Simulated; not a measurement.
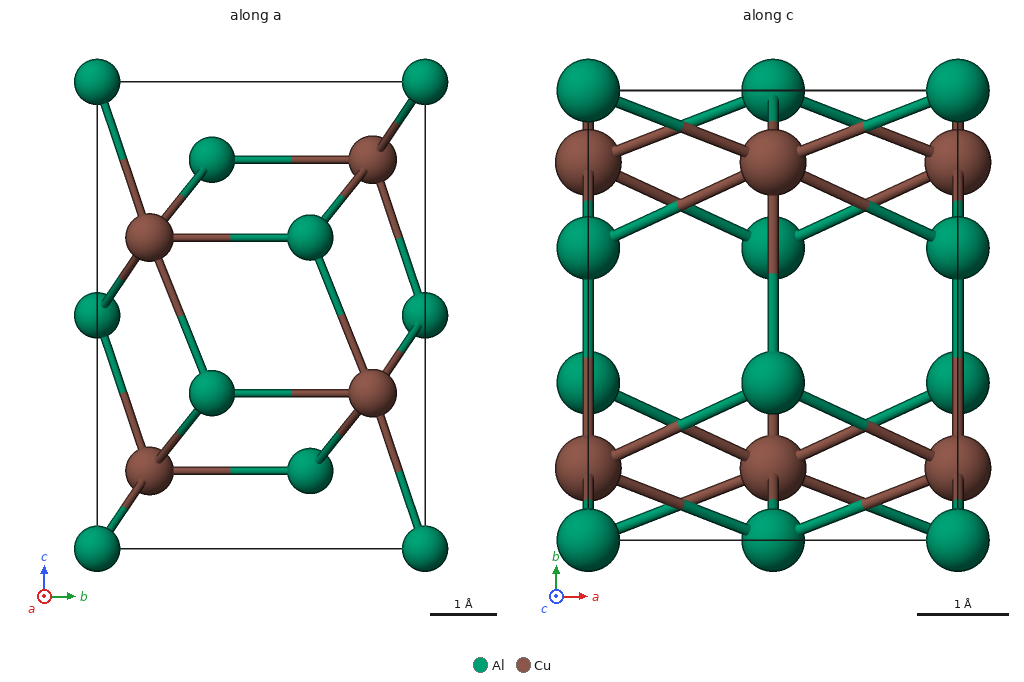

The crystal in a ball-and-stick representation, seen along the a axis and along the c axis. One simulation cell is framed, with atoms on its boundary repeated.

Input deck:
```yaml
crystal:
  lattice:
    - [-4.1018117833, 0.0, 0.0]
    - [0.0, 0.0, -4.9898613924]
    - [0.0, -7.1045464118, 0.0]
  atoms:
    - { symbol: Al, position: [0.5, 1.0, 0.5] }
    - { symbol: Al, position: [0.0, 1.0, 1.0] }
    - { symbol: Al, position: [0.5, 0.6498274616, 0.1666666667] }
    - { symbol: Al, position: [0.0, 0.6498274616, 0.6666666667] }
    - { symbol: Al, position: [0.0, 0.3501725384, 0.3333333333] }
    - { symbol: Al, position: [0.5, 0.3501725384, 0.8333333333] }
    - { symbol: Cu, position: [0.5, 0.1598316819, 0.1666666667] }
    - { symbol: Cu, position: [0.0, 0.1598316819, 0.6666666667] }
    - { symbol: Cu, position: [0.0, 0.8401683181, 0.3333333333] }
    - { symbol: Cu, position: [0.5, 0.8401683181, 0.8333333333] }
basis:
  ecutwfc: 500
kpoints:
  mp_grid: { grid: [12, 10, 8] }
hamiltonian:
  xc: r2scan
scf:
  occupations: { method: gaussian, width: 0.15 }
output:
  forces: true
  stress: true
  eigenvalues: true
```
Run as:
```sh
dft run input.yaml --threads 2 --pin off --max-ram 5120MiB --backend cpu --events-out ev --progress --plain --runs-dir out
```

Method: DFT r2SCAN, scalar-relativistic, plane waves, PAW; a basis cut at 500 eV, a 12×10×8 grid in reciprocal space, Gaussian smearing of 0.15 eV, no spin polarisation.

Question: Predict the gap.

Answer: A metal: bands cross the Fermi level.

Question: What pressure does the calculation give for this cell?

Answer: The computed pressure is 0.0 GPa, close to zero.

The cell started as a structure listed in the Materials Project. Earlier steps of the study, as a rule a relaxation of our own, may have changed the cell and positions, so they can lie some per cent off the listed ones. The program was used for an electronic-structure calculation on it.

The r2SCAN single point behind this (10 atoms in its input) needed 3 min of wall time on 2 threads of Arm Neoverse V1, with a peak memory of 2.1 GiB. The host was shared, so the time is rough. The program was a development build.
